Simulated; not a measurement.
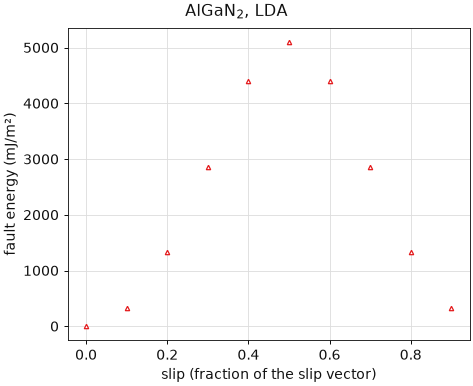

Method: rigid slide of a crystal across a plane by tilting cell vector c, one fault a cell, unrelaxed, by plane-wave density functional theory with PAW datasets, free energies less that of the undisturbed cell; scalar-relativistic. Level: LDA, no spin polarisation.

- wave cutoff: 420 eV
- k mesh: 7×7×2
- occupations: Gaussian
- smearing width: 0.05 eV
- k shift: (0, 0, 0) (mesh steps)
- start: relaxed
- height of the cut: 0 (fraction of cell vector c)
- slip vector: (1, 0) (multiples of cell vectors a and b)

The given structure:
```xyz
12
Lattice="-3.1153 0.0000 0.0000 0.0000 -3.1153 0.0000 0.0000 0.0000 13.1530" Properties=species:S:1:pos:R:3 pbc="T T T"
Al   -1.5576   -1.5576    1.6226
Al   -1.5576   -1.5576    6.0070
Al   -1.5576   -1.5576   10.3913
Ga   -3.1153   -3.1153    3.8148
Ga   -3.1153   -3.1153    8.1991
Ga   -3.1153   -3.1153   12.5835
N    -1.5576   -3.1153    2.6751
N    -1.5576   -3.1153    7.0594
N    -1.5576   -3.1153   11.4438
N     0.0000   -1.5576    0.5702
N     0.0000   -1.5576    4.9545
N     0.0000   -1.5576    9.3388
```

Figure. Fault energy against slip for AlGaN₂, space group P-4m2 (No. 115).

The points at slip 0.6, 0.7, 0.8 and 0.9 follow from computed ones by symmetry.

The highest fault energy among the points, a lower bound to the barrier to rigid slip along this vector, is 5100 mJ/m² at slip 0.5; no local minimum, hence no metastable fault, shows among the points. The spacing at cut is 1.14 Å.

Caveats: odd k mesh can miss points on the zone edge.

Time and hardware: 6 of the runs behind this (LDA single point; inputs of 12 atoms) took 15 to 26 s of wall time each (median 20 s), on 2 threads of Intel Xeon at 2.5 GHz (Skylake/Cascade Lake). Launch command: `dft run input.yaml --threads 2 --pin off --max-ram 5120MiB --backend cpu --events-out ev --progress --plain --runs-dir out`. The hosts were shared with other jobs. The program was a development build.
